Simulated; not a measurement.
Given this structure:

```yaml
crystal:
  lattice:
    - [3.90318, 0.00000, 0.00000]
    - [0.00000, 3.90318, 0.00000]
    - [0.00000, 0.00000, 12.66221]
  atoms:
    - { symbol: Sr, position: [0.00000, 0.00000, 0.35500] }
    - { symbol: Sr, position: [0.50000, 0.50000, 0.14500] }
    - { symbol: Ti, position: [0.00000, 0.00000, 0.00000] }
    - { symbol: O, position: [0.00000, 0.50000, 0.00000] }
    - { symbol: O, position: [0.50000, 0.00000, 0.00000] }
    - { symbol: O, position: [0.00000, 0.00000, 0.15200] }
    - { symbol: O, position: [0.50000, 0.50000, 0.34800] }
    - { symbol: Sr, position: [0.50000, 0.50000, 0.85500] }
    - { symbol: Sr, position: [0.00000, 0.00000, 0.64500] }
    - { symbol: Ti, position: [0.50000, 0.50000, 0.50000] }
    - { symbol: O, position: [0.50000, 0.00000, 0.50000] }
    - { symbol: O, position: [0.00000, 0.50000, 0.50000] }
    - { symbol: O, position: [0.50000, 0.50000, 0.65200] }
    - { symbol: O, position: [0.00000, 0.00000, 0.84800] }
```

### Summarise the structure in words.

The structure is one of Sr$_{2}$TiO$_{4}$. The symmetry is that of I4/mmm (No. 139), on a body-centred tetragonal lattice. The arrangement is known as K₂NiF₄ type. There are 14 atoms in the cell: 4 Sr, 2 Ti, 8 O. Around each Sr lie nine O at 2.57 to 2.76 Å. Each Ti has six O in an octahedral arrangement at 1.92 to 1.95 Å. O takes two kinds of site: 4c with four Sr and two Ti in a distorted octahedral arrangement (2.68 Å to Sr, 1.95 Å to Ti); 4e with five Sr and one Ti in a distorted octahedral arrangement (2.57 to 2.76 Å to Sr, 1.92 Å to Ti). With all bonds counted the structure is a three-dimensional framework. Leaving out the bonds to Sr, what remains is TiO4 layers parallel to (001).

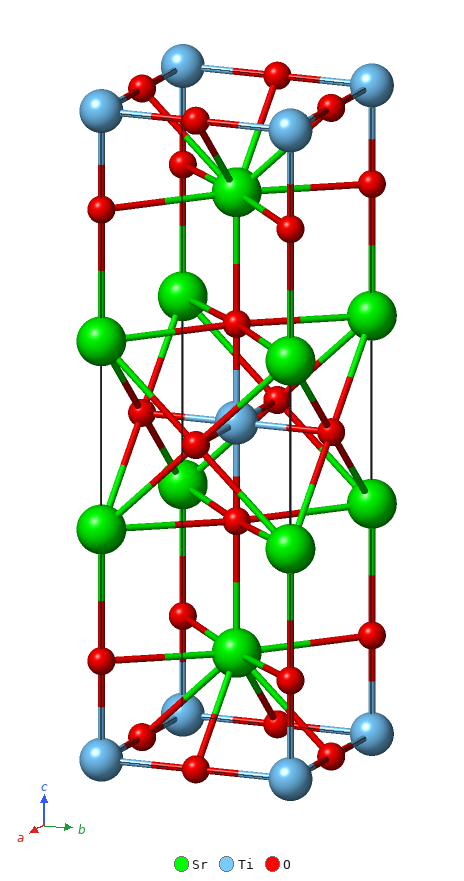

A ball-and-stick rendering, viewed slightly off an axis. Atoms at the boundary of the conventional unit cell (the box) are drawn once for each face, edge or corner they touch.

The structure is a structure as deposited in the Crystallography Open Database, scaled to 101.5 % of the listed volume; no relaxation was done. A calculation with the program used it as input.

At this level of theory the cell isn't at rest (compressed, at 4 GPa and force components up to 1.6 eV/Å), so its distances can differ from those at equilibrium, the more so the softer the solid.

Cost: the run behind this (14 atoms in its input) needed 77 s (wall time) on 2 threads (processor not recorded). The program was a development build.
